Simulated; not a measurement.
System: LiMnO₂, space group R-3m (No. 166).

Structure:
```
Li Mn O
1.0
     1.51112    0.87244    4.88338
    -1.51112    0.87244    4.88338
     0.00000   -1.74489    4.88338
Li Mn O
1 1 2
Direct
  0.50000 0.50000 0.50000
  0.00000 0.00000 0.00000
  0.25758 0.25758 0.25758
  0.74242 0.74242 0.74242
```

How it was computed, with an electronic-structure code: fixed-spin-moment curve at fixed atoms: the total collinear moment of the cell is held, energies count from the lowest point of the curve, pressure is positive in compression; plane-wave DFT of a periodic cell. Level: PBE, collinear spin.

cell charge 0 e; exact exchange fraction 0; potentials PAW default; wave cutoff 420 eV; k mesh 18x18x18; occupation rule Gaussian; occupation width 0.1 eV.

Describe the result: the energy above the lowest and pressure against held cell moment. The held cell moment takes the values 0.00, 0.62, 1.25, 1.88, 2.50, 3.12, 3.75, 4.38, 5.00 μB.

The energy above the lowest is 253 meV/atom at held cell moment 0.00 μB and 368 meV/atom at 5.00 μB; the lowest computed point is at held cell moment 3.75 μB (0 meV/atom). The pressure goes from −22.9 GPa at held cell moment 0.00 μB to 6.5 GPa at 5.00 μB, not monotonically, and changes sign near 4.49 μB.

```csv
held cell moment (μB),energy above the lowest (meV/atom),pressure (GPa)
0.00,253,-22.9
0.62,193,-21.2
1.25,147,-21.3
1.88,59,-20.6
2.50,38,-17.1
3.12,28,-12.6
3.75,0,-7.8
4.38,119,-1.4
5.00,368,6.5
```

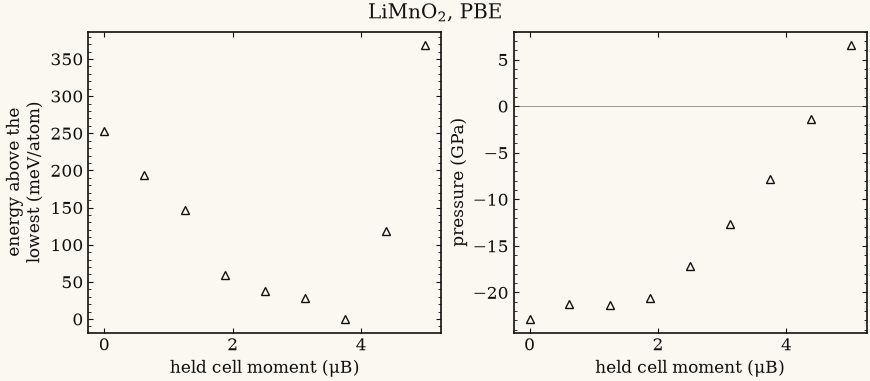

Note: one run started without moments.

Timing: 9 timed runs behind this (PBE single point; inputs of 4 atoms) took 17 to 48 s of wall time each (median 37 s), on one thread of Intel Xeon 6975P-C (Granite Rapids). Launch command: `dft run input.yaml --threads 1 --pin off --max-ram 2560MiB --backend cpu --events-out ev --progress --plain --runs-dir out`. The hosts were shared with other jobs. The program was a development build.
